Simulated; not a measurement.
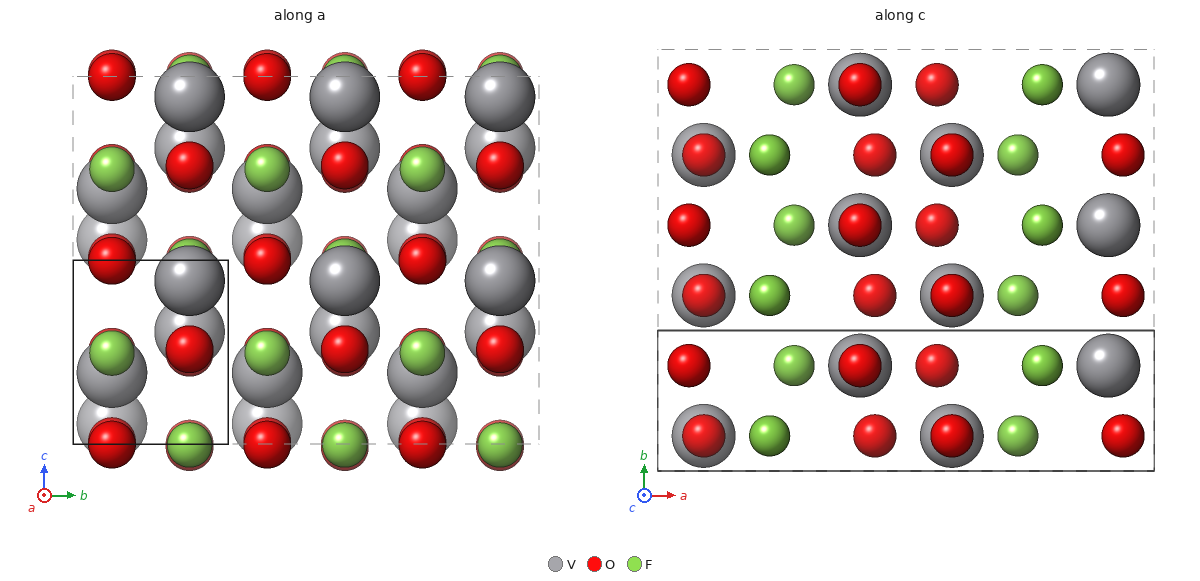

Structure drawing (spheres-only), viewed along the a axis and along the c axis. One conventional unit cell is drawn solid; the view covers 1×3×2 cells.

VO2F, space group Pnma (No. 62), a = 12.56 Å, b = 3.55 Å, c = 4.21 Å, α = 90.00°, β = 90.00°, γ = 90.00°.

Electronic-structure method: DFT, r2SCAN, plane waves, PAW. Parameters: plane waves up to 500 eV, k-points on a 2×6×6 grid, no spin polarisation.

### Predict the gap.

A semiconductor at this level, with a gap of 2.75 eV, indirect; the smallest direct gap is 3.00 eV.

### What value of the electronic dielectric constant results?

ε∞ averages 4.1.

It goes back to a structure listed in the Materials Project. Earlier steps of the study may have refined or changed the cell and positions. A calculation with the program used it as input.

The run behind this (16 atoms in its input) took 94 s (wall time) on one NVIDIA H100 GPU, with 2 threads of AMD EPYC 7R13 (Zen 3). The host was shared, and the program was a development build.
